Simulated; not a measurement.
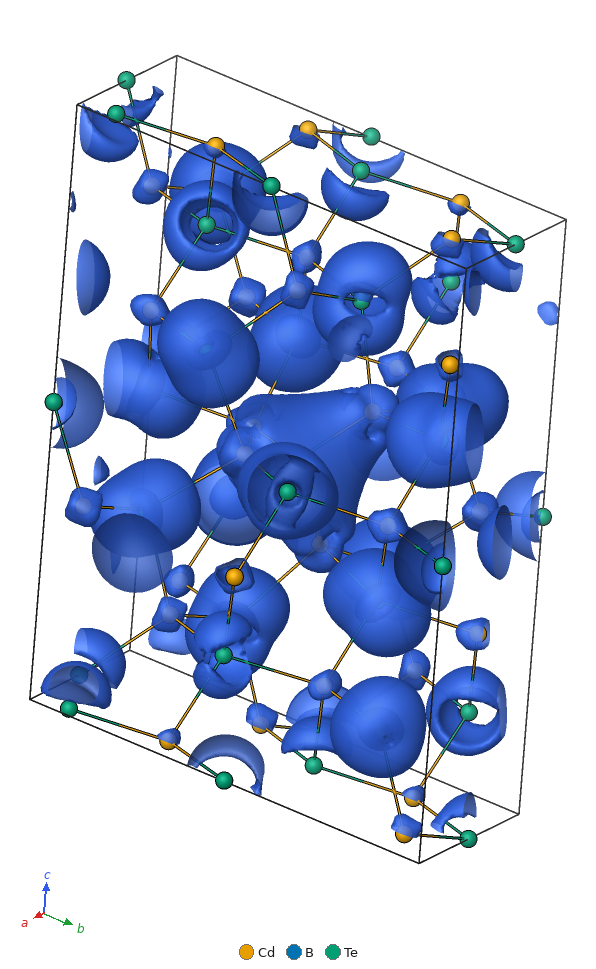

The picture shows: B on a tellurium site in CdTe (48-site supercell, relaxed). Density of the Kohn–Sham states between −0.22 and −0.10 eV from the Fermi level (set midway between the highest filled and lowest empty level), scaled to one electron: blue surface at 0.0015 1/Å³, in the supercell (defect at the centre) seen slightly off an axis.

Host space group P6_3mc; k mesh 1×1×1 (Γ alone, too coarse to place levels well against the band edges), Gaussian smearing of 0.05 eV; spin-polarised. The host cell comes from a database of computed structures, not from a measurement. The defect started at one place with small seeded moments; other sites and spin states weren't tried.

Computed with DFT PBE, scalar-relativistic, plane waves, PAW.

The plotted fields are those of the smooth pseudo-waves, so they aren't physical inside the PAW spheres.

**Describe this state.**

The summed density of these states is spread over much of the cell: about 20 % lies on the five atoms within 2.4 Å of the site, out of 48. The largest shares are on the B atom at the site (10 %). Shares are sums over atomic cells sized by the Bader volumes. Projected on a minimal set of atomic orbitals, a measure other than the cells, its character is Te 5p (75 %) and B 2p (20 %). The window holds 3 spin-orbitals, filled, all of one spin. The perfect supercell's gap on this k mesh is 0.7 eV (semilocal functionals narrow gaps, and a coarse mesh can miss the band edges).

Timing: 4 timed runs behind this (inputs of 48 atoms) needed 20 s to 2.3 min of wall time each, on 8 threads of Arm Neoverse V1. Launch command: `dft run input.yaml --threads 8 --pin off --max-ram 16384MiB --backend cpu --events-out ev --progress --plain --runs-dir out`. The machines were shared, and the program was a development build.
